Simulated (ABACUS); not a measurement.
Electronic-structure run, with input and output: RbBr (part 2 of 2)

RbBr (Fm-3m, 2 atoms in the cell); Kohn-Sham DFT of a periodic cell, PBE, PseudoDojo NC SR 0.4.1 PBE standard, no spin polarisation (ABACUS 3.10.1); cutoff 1360.57 eV, 6×6×6 k-mesh, fermi-dirac of 0.05 eV. The structure derives from an entry of the Crystallography Open Database. The settings are looser than a standard set-up, so the numbers are not reference values.

Geometry of the input (Å; fractional positions):
```
-3.4270  0.0000  3.4270
0.0000  3.4270  3.4270
-3.4270  3.4270  0.0000
Rb 0.0000  0.0000  0.0000
Br 0.5000  0.5000  0.5000
```

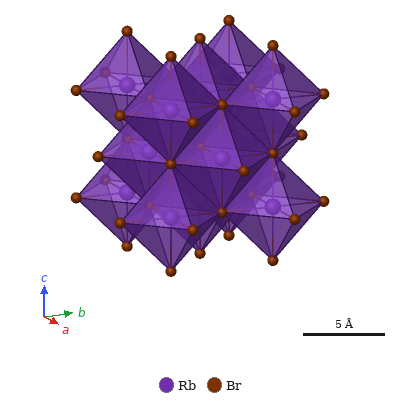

Fig. 1: The structure (polyhedral view of the cell 4 times as large as that of the calculation, set on its symmetry axes, seen slightly off an axis; polyhedra are completed across the faces of the cell).

## Log, continued
```
----------------------------------------------------------
 E_KohnSham     -85.8080553320       -1167.4784868142
 E_Harris       -85.1877545340       -1159.0388614877
 E_Fermi        0.1436008168         1.9537893462
----------------------------------------------------------

 LCAO ALGORITHM --------------- ION=   1  ELEC=   2--------------------------------

 Density error is 0.0289636766056
----------------------------------------------------------
     Energy           Rydberg                 eV
----------------------------------------------------------
 E_KohnSham     -85.8071096496       -1167.4656201455
 E_Harris       -85.6113608779       -1164.8023214733
 E_Fermi        0.3022442165         4.1122435320
----------------------------------------------------------

 LCAO ALGORITHM --------------- ION=   1  ELEC=   3--------------------------------

 Density error is 0.00517987970263
----------------------------------------------------------
     Energy           Rydberg                 eV
----------------------------------------------------------
 E_KohnSham     -85.8084974243       -1167.4845017894
 E_Harris       -85.8182594879       -1167.6173214785
 E_Fermi        0.3086583462         4.1995122432
----------------------------------------------------------

 LCAO ALGORITHM --------------- ION=   1  ELEC=   4--------------------------------

 Density error is 0.000695483268212
----------------------------------------------------------
     Energy           Rydberg                 eV
----------------------------------------------------------
 E_KohnSham     -85.8084935627       -1167.4844492489
 E_Harris       -85.8059389725       -1167.4496922662
 E_Fermi        0.3094650116         4.2104874891
----------------------------------------------------------

 LCAO ALGORITHM --------------- ION=   1  ELEC=   5--------------------------------

 Density error is 0.000351884273437
----------------------------------------------------------
     Energy           Rydberg                 eV
----------------------------------------------------------
 E_KohnSham     -85.8084947428       -1167.4844653053
 E_Harris       -85.8122066284       -1167.5349681001
 E_Fermi        0.3098238705         4.2153700153
----------------------------------------------------------

 LCAO ALGORITHM --------------- ION=   1  ELEC=   6--------------------------------

 Density error is 1.39540974758e-05
----------------------------------------------------------
     Energy           Rydberg                 eV
----------------------------------------------------------
 E_KohnSham     -85.8084950075       -1167.4844689071
 E_Harris       -85.8085670771       -1167.4854494632
 E_Fermi        0.3096123825         4.2124925738
----------------------------------------------------------

 LCAO ALGORITHM --------------- ION=   1  ELEC=   7--------------------------------

 Density error is 9.68764143857e-07
----------------------------------------------------------
     Energy           Rydberg                 eV
----------------------------------------------------------
 E_KohnSham     -85.8084950080       -1167.4844689132
 E_Harris       -85.8085012604       -1167.4845539810
 E_Fermi        0.3096023640         4.2123562649
----------------------------------------------------------

 LCAO ALGORITHM --------------- ION=   1  ELEC=   8--------------------------------

 Density error is 3.03155152219e-07
----------------------------------------------------------
     Energy           Rydberg                 eV
----------------------------------------------------------
 E_KohnSham     -85.8084950080       -1167.4844689132
 E_Harris       -85.8084981062       -1167.4845110665
 E_Fermi        0.3096017573         4.2123480100
----------------------------------------------------------

 LCAO ALGORITHM --------------- ION=   1  ELEC=   9--------------------------------

 Density error is 8.00126770172e-09
----------------------------------------------------------
     Energy           Rydberg                 eV
----------------------------------------------------------
 E_KohnSham     -85.8084950080       -1167.4844689132
 E_KS(sigma->0) -85.8084950080       -1167.4844689132
 E_Harris       -85.8084950539       -1167.4844695383
 E_band         -7.2773200088        -99.0130182885
 E_one_elec     -19.6741131084       -267.6800413701
 E_Hartree      15.2746128424        207.8217694003
 E_xc           -24.7900895618       -337.2864719703
 E_Ewald        -56.6189051802       -770.3397249730
 E_entropy(-TS) -0.0000000000        -0.0000000000
 E_descf        0.0000000000         0.0000000000
 E_exx          0.0000000000         0.0000000000
 E_Fermi        0.3096016302         4.2123462814
----------------------------------------------------------

 charge density convergence is achieved
 final etot is -1167.4844689 eV
 EFERMI = 4.2123462814 eV

 STATE ENERGY(eV) AND OCCUPATIONS    NSPIN == 1
 1/16 kpoint (Cartesian) = 0.0000 0.0000 0.0000 (2316 pws)
       1       -23.4961     0.00925926
       2       -9.47688     0.00925926
       3       -7.54419     0.00925926
       4       -7.54419     0.00925926
       5       -7.54419     0.00925926
       6        2.43747     0.00925926
       7        2.43747     0.00925926
       8        2.43747     0.00925926
       9        6.17070    9.04691e-20

 2/16 kpoint (Cartesian) = -0.16667 0.16667 0.16667 (2295 pws)
       1       -23.4940      0.0740741
       2       -9.50925      0.0740741
       3       -7.54599      0.0740741
       4       -7.54599      0.0740741
       5       -7.50091      0.0740741
       6        2.07316      0.0740741
       7        2.37462      0.0740741
       8        2.37462      0.0740741
       9        6.88335    4.67325e-25

 3/16 kpoint (Cartesian) = -0.33333 0.33333 0.33333 (2293 pws)
       1       -23.4897      0.0740741
       2       -9.56137      0.0740741
       3       -7.54954      0.0740741
       4       -7.54954      0.0740741
       5       -7.41696      0.0740741
       6        1.47857      0.0740741
       7        2.25029      0.0740741
       8        2.25029      0.0740741
       9        8.56454    1.16687e-39

 4/16 kpoint (Cartesian) = -0.50000 0.50000 0.50000 (2291 pws)
       1       -23.4875      0.0370370
       2       -9.56906      0.0370370
       3       -7.55129      0.0370370
       4       -7.55129      0.0370370
       5       -7.37395      0.0370370
       6        1.15255      0.0370370
       7        2.18879      0.0370370
       8        2.18879      0.0370370
       9        10.2307    1.96779e-54

 5/16 kpoint (Cartesian) = 0.0000 0.0000 0.33333 (2277 pws)
       1       -23.4933      0.0555556
       2       -9.50426      0.0555556
       3       -7.56023      0.0555556
       4       -7.56023      0.0555556
       5       -7.49006      0.0555556
       6        1.97976      0.0555556
       7        2.39773      0.0555556
       8        2.39773      0.0555556
       9        7.02888    1.90810e-26

 6/16 kpoint (Cartesian) = -0.16667 0.16667 0.50000 (2277 pws)
       1       -23.4897       0.222222
       2       -9.52127       0.222222
       3       -7.57022       0.222222
       4       -7.56702       0.222222
       5       -7.47012       0.222222
       6        1.65711       0.222222
       7        2.28342       0.222222
       8        2.31817       0.222222
       9        8.18470    6.97165e-36

[... levels at 10 further k points ...]

 correction force for each atom along direction 1 is 5.61969e-15
 correction force for each atom along direction 2 is 9.37074e-16
 correction force for each atom along direction 3 is 2.12609e-15
------------------------------------------------------------------------------------------
 TOTAL-FORCE (eV/Angstrom)
------------------------------------------------------------------------------------------
                       Rb1         0.0000000000         0.0000000000         0.0000000000
                       Br1         0.0000000000         0.0000000000         0.0000000000
------------------------------------------------------------------------------------------

----------------------------------------------------------------
 TOTAL-STRESS (KBAR)
----------------------------------------------------------------
        15.1317270981        -0.0000000000        -0.0000000000
        -0.0000000000        15.1317270981        -0.0000000000
        -0.0000000000        -0.0000000000        15.1317270981
----------------------------------------------------------------
 TOTAL-PRESSURE: 15.131727 KBAR

 --------------------------------------------
 !FINAL_ETOT_IS -1167.4844689132337408 eV
 --------------------------------------------
```

## Standard output
```
ABACUS
v3.10.1

               Atomic-orbital Based Ab-initio Computation at UStc

%%%%%%%%%%%%%%%%%%%%%%%%%%%%%%%%%%%%%%%%%%%%%%%%%%%%%%%%%%%%%%%%%%%%%%%%%%%%%%%%%%%%%%%%%%%%%%%%%%%%%%%%%
 Warning: the number of valence electrons in pseudopotential > 1 for Rb: [Kr] 5s1
 Pseudopotentials with additional electrons can yield (more) accurate outcomes, but may be less efficient.
 If you're confident that your chosen pseudopotential is appropriate, you can safely ignore this warning.
%%%%%%%%%%%%%%%%%%%%%%%%%%%%%%%%%%%%%%%%%%%%%%%%%%%%%%%%%%%%%%%%%%%%%%%%%%%%%%%%%%%%%%%%%%%%%%%%%%%%%%%%%

 UNIFORM GRID DIM        : 60 * 60 * 60
 UNIFORM GRID DIM(BIG)   : 20 * 20 * 20
 ---------------------------------------------------------
 Self-consistent calculations for electrons
 ---------------------------------------------------------
 SPIN    KPOINTS         PROCESSORS  THREADS     NBASE
 1       16              4           4           9
 ---------------------------------------------------------
 Use Systematically Improvable Atomic bases
 ---------------------------------------------------------
 ELEMENT ORBITALS        NBASE       NATOM       XC
 Rb      2s1p-10au       5           1
 Br      1s1p-7au        4           1
 ---------------------------------------------------------
 Initial plane wave basis and FFT box
 ---------------------------------------------------------
 -------------------------------------------
 SELF-CONSISTENT :
 -------------------------------------------
 START CHARGE      : atomic
 ITER       ETOT/eV          EDIFF/eV         DRHO
 GV1     -1.16747849e+03   0.00000000e+00   7.9968e-02
 GV2     -1.16746562e+03   1.28666687e-02   2.8964e-02
 GV3     -1.16748450e+03  -1.88816439e-02   5.1799e-03
 GV4     -1.16748445e+03   5.25405013e-05   6.9548e-04
 GV5     -1.16748447e+03  -1.60563822e-05   3.5188e-04
 GV6     -1.16748447e+03  -3.60183921e-06   1.3954e-05
 GV7     -1.16748447e+03  -6.09550789e-09   9.6876e-07
 GV8     -1.16748447e+03   1.02474757e-11   3.0316e-07
 GV9     -1.16748447e+03  -9.86077848e-12   8.0013e-09
----------------------------------------------------------------
 TOTAL-STRESS (KBAR)
----------------------------------------------------------------
        15.1317270981        -0.0000000000        -0.0000000000
        -0.0000000000        15.1317270981        -0.0000000000
        -0.0000000000        -0.0000000000        15.1317270981
----------------------------------------------------------------
 TOTAL-PRESSURE: 15.131727 KBAR
```

## File mulliken.txt
```
 0
CALCULATE THE MULLIkEN ANALYSIS FOR EACH ATOM
 Total charge:	16
Decomposed Mulliken populations
0                             Zeta of Rb              Spin 1
s                                      0              2.0000
s                                      1              0.3316
SUM OVER M+Zeta                                       2.3317

pz                                     0              2.0005
px                                     0              1.9998
py                                     0              1.9998
SUM OVER M                                            6.0001
SUM OVER M+Zeta                                       6.0001

SUM OVER M+Zeta+L                                     8.3318

Total Charge on atom:                 Rb              8.3318


1                             Zeta of Br              Spin 1
s                                      0              1.9679
SUM OVER M+Zeta                                       1.9679

pz                                     0              1.8630
px                                     0              1.9078
py                                     0              1.9295
SUM OVER M                                            5.7003
SUM OVER M+Zeta                                       5.7003

SUM OVER M+Zeta+L                                     7.6682

Total Charge on atom:                 Br              7.6682
```
